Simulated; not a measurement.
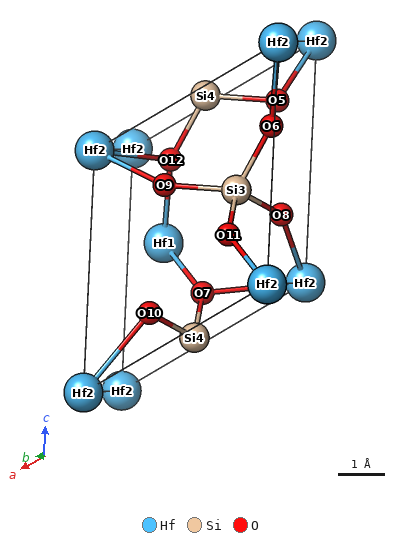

Figure 1. The structure as given in the input (ball-and-stick view of the cell of the calculation, seen at an oblique angle; atoms are numbered from 1 in the order of the input).

Run report: HfSiO4, band-structure calculation (part 1 of 2)

HfSiO4 (I4₁/amd, 12 atoms in the cell), computed with DFT, PBE with spin-orbit coupling, plane waves, PAW.

The structure derives from an entry of the Crystallography Open Database. The geometry comes from this level: r2SCAN. Figures and captions count atoms from 1; the log counts them from 0 in places.

Input file
```yaml
crystal:
  lattice:
    - [-3.2908246607, 3.2908246607, 2.9857636491]
    - [3.2908246607, -3.2908246607, 2.9857636491]
    - [3.2908246607, 3.2908246607, -2.9857636491]
  atoms:
    - { symbol: Hf, position: [0.75, 0.25, 0.5] }
    - { symbol: Hf, position: [0.0, 0.0, 0.0] }
    - { symbol: Si, position: [0.25, 0.75, 0.5] }
    - { symbol: Si, position: [0.5, 0.5, 0.0] }
    - { symbol: O, position: [0.1352530585, 0.3198799958, 0.8153730627] }
    - { symbol: O, position: [0.0698799958, 0.7545069331, 0.6846269373] }
    - { symbol: O, position: [0.5045069331, 0.3198799958, 0.1846269373] }
    - { symbol: O, position: [0.0698799958, 0.3852530585, 0.3153730627] }
    - { symbol: O, position: [0.6147469415, 0.9301200042, 0.6846269373] }
    - { symbol: O, position: [0.6801200042, 0.8647469415, 0.1846269373] }
    - { symbol: O, position: [0.2454930669, 0.9301200042, 0.3153730627] }
    - { symbol: O, position: [0.6801200042, 0.4954930669, 0.8153730627] }
kpoints:
  mp_grid: { grid: [6, 6, 6] }
  band_path:
    path:
      - [0.0, 0.0, 0.0]
      - [0.0, 0.0, 0.5]
      - [-0.5, 0.5, 0.5]
      - [0.4557981067, 0.4557981067, -0.4557981067]
      - [-0.4557981067, 0.5442018933, 0.4557981067]
      - [0.25, 0.25, 0.25]
      - [0.0, 0.5, 0.0]
      - [0.052083, 0.052083, -0.052083]
      - [0.1875, 0.302083, 0.25]
      - [0.1666666667, 0.1666666667, 0.1666666667]
    npoints: 1
hamiltonian:
  xc: pbe
scf:
  occupations: { method: fixed }
  n_extra_bands: 14
magnetization:
  noncollinear: true
  spin_orbit: true
output:
  forces: true
  stress: true
  eigenvalues: true
```

Launched with:
```bash
dft run input.yaml --threads 4 --pin off --max-ram 7372MiB --backend cpu --events-out ev --progress --plain --runs-dir out
```

The program's output
```
scf.n_extra_bands = 14 over 108 filled bands (N_el = 108.0): the run solves 122 bands
Engine: dft, aarch64-unknown-linux-gnu
Pseudopotentials: kind: paw_fr
Pseudopotential: Hf, paw_fr, valence charge 26, recommended cutoff 420 eV (normal), Hf.paw#standard-fr
Pseudopotential: Si, paw_fr, valence charge 4, recommended cutoff 420 eV (normal), Si.paw#standard-fr
Pseudopotential: O, paw_fr, valence charge 6, recommended cutoff 420 eV (normal), O.paw#standard-fr
Functional definition: PBE
  parameter kappa = 0.804
  parameter beta = 0.06672455060314922
  exchange = pbe_x(kappa = kappa, mu = beta*pi^2/3)
  correlation = pbe_c(beta = beta)
non-collinear run that drives no moment, with spin-orbit: no starting moment large enough to seed its density (crystal.atoms[].spin), no starting occupations that ask for one, no magnetisation constraint and no magnetic field, so the semilocal B_xc is pinned to zero
Crystal: 12 atoms, lattice volume = 129.338 Å³
Basis set: ecut = 420 eV, 2529 PW (Γ), exchange–correlation on 80×80×80 points (8 copies of the dense FFT grid, shifted against one another)
Bands: 122, of which v1, the nominal top of the filled ones, is band 108 counted from 1 (107 counted from 0)
Symmetry: 16 space group operations + 16 with time reversal
Magnetic group: BNS 141.552 (UNI 1212), of the structure as read, at distance tolerance 5.1e-5 Å
k-points: 30 of 216
Projection manifold: j_resolved (fully-relativistic pseudo-atomic orbitals)
Non-local potential: Hf, projectors of the file, l = 0: 3, l = 1: 4, l = 2: 4, l = 3: 6
Non-local potential: Si, projectors of the file, l = 0: 2, l = 1: 4, l = 2: 4
Non-local potential: O, projectors of the file, l = 0: 2, l = 1: 4, l = 2: 2
PAW form: soft (Blöchl's): semilocal exchange-correlation on the pseudo side does not see the compensation charge
PAW one-centre angular grid: Hf, 590 points (default); XC on 64 Gauss nodes
PAW one-centre angular grid: Si, 110 points (default); XC on 64 Gauss nodes
PAW one-centre angular grid: O, 110 points (default); XC on 64 Gauss nodes
Initial density: superposition of atomic densities (chi_scale 0.1, normalization cell, long waves kept (reshape's long-wave potential 0.03 eV rms))
Initial wavefunctions: pseudopotential atomic-orbital guess
Functional: x = pbe(κ = 0.804, μ = 0.2195149727645171), c = pbe(β = 0.06672455060314922)
SCF iter   1: F=—  HF=-37316.694745 eV  |F-HF|=—  |Δ(HF+E_count)|=         —  Δρ=1.04e-1  dr2=2.48e1  dr2_m=0.00e0 (ungated)  ethr=3.10e-3  |M|=0.00e0 ∫|m|=0.00e0 μB  |m|>n=0.0e0 m-floor=0.0e0 τ_xc=0.0e0  β_m=0.30  ⟨swp⟩=5.0  Hψ=7810  notcnv=0  defer=272
preconditioner: auto → Resta (q_TF=auto, 2.648 Å⁻¹)  ε∞=5.2  [insulator: Δε(μ)=3.156 eV  Ē_g=15.924 eV  n_scr=42 (ndim 8)  ℏωp=32.7 eV  f_vac=0.000  ε∞_Penn≈5.2]
spin=Noncollinear: Resta preconditioning applied to the charge; magnetization (m_x, m_y, m_z) channels mix plain (no charge-response kernel on spin).
SCF iter   2: F=—  HF=-37312.183349 eV  |F-HF|=—  |Δ(HF+E_count)|=    4.51e0  Δρ=6.95e-2  dr2=1.03e1  dr2_m=0.00e0 (ungated)  ethr=3.10e-3  |M|=0.00e0 ∫|m|=0.00e0 μB  |m|>n=0.0e0 m-floor=0.0e0 τ_xc=0.0e0  β_m=0.53  ⟨swp⟩=2.9  Hψ=3877  notcnv=0  defer=290
SCF iter   3: F=—  HF=-37309.102121 eV  |F-HF|=—  |Δ(HF+E_count)|=    3.08e0  Δρ=2.61e-2  dr2=9.95e-1  dr2_m=0.00e0 (ungated)  ethr=3.10e-3  |M|=0.00e0 ∫|m|=0.00e0 μB  |m|>n=0.0e0 m-floor=0.0e0 τ_xc=0.0e0  β_m=0.49  ⟨swp⟩=3.7  Hψ=3521  notcnv=0  defer=278
SCF iter   4: F=—  HF=-37308.861333 eV  |F-HF|=—  |Δ(HF+E_count)|=   2.41e-1  Δρ=1.16e-2  dr2=1.18e-1  dr2_m=0.00e0 (ungated)  ethr=9.21e-4  |M|=0.00e0 ∫|m|=0.00e0 μB  |m|>n=0.0e0 m-floor=0.0e0 τ_xc=0.0e0  β_m=0.75  ⟨swp⟩=3.2  Hψ=3832  notcnv=0  defer=294
SCF iter   5: F=—  HF=-37308.922449 eV  |F-HF|=—  |Δ(HF+E_count)|=   6.11e-2  Δρ=4.46e-3  dr2=2.83e-2  dr2_m=0.00e0 (ungated)  ethr=1.09e-4  |M|=0.00e0 ∫|m|=0.00e0 μB  |m|>n=0.0e0 m-floor=0.0e0 τ_xc=0.0e0  β_m=0.85  ⟨swp⟩=2.9  Hψ=3511  notcnv=0  defer=300
SCF iter   6: F=—  HF=-37308.919861 eV  |F-HF|=—  |Δ(HF+E_count)|=   2.59e-3  Δρ=2.41e-3  dr2=4.36e-3  dr2_m=0.00e0 (ungated)  ethr=2.62e-5  |M|=0.00e0 ∫|m|=0.00e0 μB  |m|>n=0.0e0 m-floor=0.0e0 τ_xc=0.0e0  β_m=0.69  ⟨swp⟩=2.9  Hψ=3182  notcnv=0  defer=300
SCF iter   7: F=—  HF=-37308.917609 eV  |F-HF|=—  |Δ(HF+E_count)|=   2.25e-3  Δρ=6.87e-4  dr2=5.86e-4  dr2_m=0.00e0 (ungated)  ethr=4.03e-6  |M|=0.00e0 ∫|m|=0.00e0 μB  |m|>n=0.0e0 m-floor=0.0e0 τ_xc=0.0e0  β_m=0.85  ⟨swp⟩=2.0  Hψ=3383  notcnv=0  defer=300
SCF iter   8: F=—  HF=-37308.918194 eV  |F-HF|=—  |Δ(HF+E_count)|=   5.85e-4  Δρ=1.23e-4  dr2=2.93e-5  dr2_m=0.00e0 (ungated)  ethr=5.42e-7  |M|=0.00e0 ∫|m|=0.00e0 μB  |m|>n=0.0e0 m-floor=0.0e0 τ_xc=0.0e0  β_m=0.91  ⟨swp⟩=2.0  Hψ=3372  notcnv=0  defer=298
SCF iter   9: F=—  HF=-37308.918445 eV  |F-HF|=—  |Δ(HF+E_count)|=   2.51e-4  Δρ=6.23e-5  dr2=5.57e-6  dr2_m=0.00e0 (ungated)  ethr=2.71e-8  |M|=0.00e0 ∫|m|=0.00e0 μB  |m|>n=0.0e0 m-floor=0.0e0 τ_xc=0.0e0  β_m=0.95  ⟨swp⟩=2.0  Hψ=3195  notcnv=0  defer=264
SCF iter  10: F=—  HF=-37308.918444 eV  |F-HF|=—  |Δ(HF+E_count)|=   4.33e-7  Δρ=6.71e-6  dr2=6.41e-8  dr2_m=0.00e0 (ungated)  ethr=9.26e-11  |M|=0.00e0 ∫|m|=0.00e0 μB  |m|>n=0.0e0 m-floor=0.0e0 τ_xc=0.0e0  β_m=0.98  ⟨swp⟩=11.3  Hψ=10625  notcnv=0
SCF iter  11: F=-37308.918444 eV  HF=-37308.918444 eV  |F-HF|=4.38e-9  |Δ(HF+E_count)|=   2.36e-8  Δρ=1.90e-6  dr2=5.36e-9  dr2_m=0.00e0 (ungated)  ethr=5.93e-11  |M|=0.00e0 ∫|m|=0.00e0 μB  |m|>n=0.0e0 m-floor=0.0e0 τ_xc=0.0e0  ⟨swp⟩=4.0  Hψ=5651  notcnv=0
SCF 1 converged in 11 iterations: F = -37308.918444 eV  dr2 = 5.36e-9
  greatest PAW one-centre occupation: 0.999 electrons in one spin orbital (limit 2), on the Hf atom at site 1 (counted from 0), in its partial waves of l = 0
```

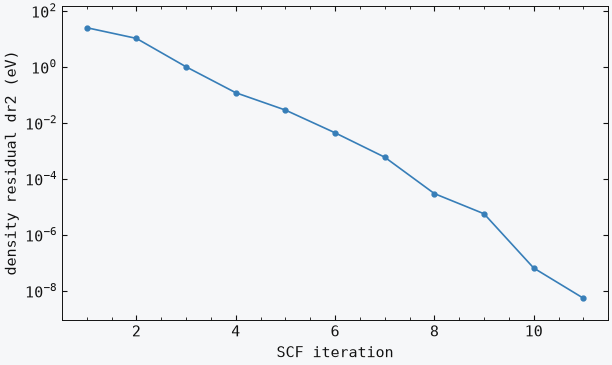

Figure 2. Convergence of the self-consistent field: density residual dr2 against the SCF iteration. The residual falls at every step.

```
NSCF: frozen V_eff on 10 k-points
SCF converged after 11 iterations
Magnetization: |M| = 0.0000 μB,  M = (+0.0000, +0.0000, +0.0000) μB
Absolute magnetization: 0.0000 μB (∫|m|)
  site 0: m = (+0.0000, +0.0000, +0.0000) μB, |m| = 0.0000 μB  (R = 0.87 Å)
  site 1: m = (+0.0000, +0.0000, +0.0000) μB, |m| = 0.0000 μB  (R = 0.87 Å)
  site 2: m = (+0.0000, +0.0000, +0.0000) μB, |m| = 0.0000 μB  (R = 0.67 Å)
  site 3: m = (+0.0000, +0.0000, +0.0000) μB, |m| = 0.0000 μB  (R = 0.67 Å)
  site 4: m = (+0.0000, +0.0000, +0.0000) μB, |m| = 0.0000 μB  (R = 0.67 Å)
  site 5: m = (+0.0000, +0.0000, +0.0000) μB, |m| = 0.0000 μB  (R = 0.67 Å)
  site 6: m = (+0.0000, +0.0000, +0.0000) μB, |m| = 0.0000 μB  (R = 0.67 Å)
  site 7: m = (+0.0000, +0.0000, +0.0000) μB, |m| = 0.0000 μB  (R = 0.67 Å)
  site 8: m = (+0.0000, +0.0000, +0.0000) μB, |m| = 0.0000 μB  (R = 0.67 Å)
  site 9: m = (+0.0000, +0.0000, +0.0000) μB, |m| = 0.0000 μB  (R = 0.67 Å)
  site 10: m = (+0.0000, +0.0000, +0.0000) μB, |m| = 0.0000 μB  (R = 0.67 Å)
  site 11: m = (+0.0000, +0.0000, +0.0000) μB, |m| = 0.0000 μB  (R = 0.67 Å)
Free energy (F): -37308.918444 eV
Harris-Foulkes:  -37308.918444 eV  (|F-HF|=4.38e-9)
Internal energy: -37308.918444 eV  (E = F + TS)
E sigma→0 (E₀):  -37308.918444 eV
Fermi energy:    10.021788 eV
--- Per-component energies (eV) ---
  E_band       = -212.368804
  E_kinetic    = 2350.624698
  E_local      = -15957.202322  (includes V_loc(G=0)·N_el)
  E_nonlocal   = -2055.438394
  E_hartree    = 7138.402483
  E_xc         = -1304.775806
  E_vxc        = -1385.524668  (∫ρ·V_xc dr)
  E_paw        = -16184.728982  (= ΣΔE_a)
  E_vpaw       = 2558.350281  (= ΣTr[D̂ρ^β])
  E_aug_tail   = 0.020048  (compensation charges beyond the density's cutoff)
  E_ewald      = -11295.820170
  E_smearing   = -0.000000  (= −TS)
  E_closure    = 0.000000  (closes the sum)
  Σ components = -37308.918444   (vs F -37308.918444, Δ=0.00e0)
--- Forces (eV/Å), atoms counted from 1 ---
  atom   1  Hf    -0.00000000     0.00000000     0.00000000
  atom   2  Hf     0.00000000    -0.00000000     0.00000000
  atom   3  Si     0.00000000     0.00000000     0.00000000
  atom   4  Si    -0.00000000    -0.00000000     0.00000000
  atom   5  O     -0.00000000    -0.22565876    -0.18254017
  atom   6  O      0.22565876     0.00000000    -0.18254017
  atom   7  O     -0.00000000     0.22565876    -0.18254017
  atom   8  O     -0.22565876     0.00000000    -0.18254017
  atom   9  O      0.00000000     0.22565876     0.18254017
  atom  10  O      0.22565876     0.00000000     0.18254017
  atom  11  O      0.00000000    -0.22565876     0.18254017
  atom  12  O     -0.22565876     0.00000000     0.18254017
  max |Σ_I F_I| component: 1.11e-16 eV/Å
--- Stress (GPa, compression-positive) ---
        5.995974       0.000000       0.000000
        0.000000       5.995974       0.000000
       -0.000000      -0.000000       6.680137
  P = ⅓ Tr σ = 6.2240 GPa (62.240 kbar)
--- Band table (eV; the first three rows and the last of 30) ---
```

Cost: the run behind this (12 atoms in its input) took 73 s of wall time on 4 threads of Arm Neoverse V1, with a peak memory of 1.7 GiB. The host was shared, so the time is rough. The program was a development build.
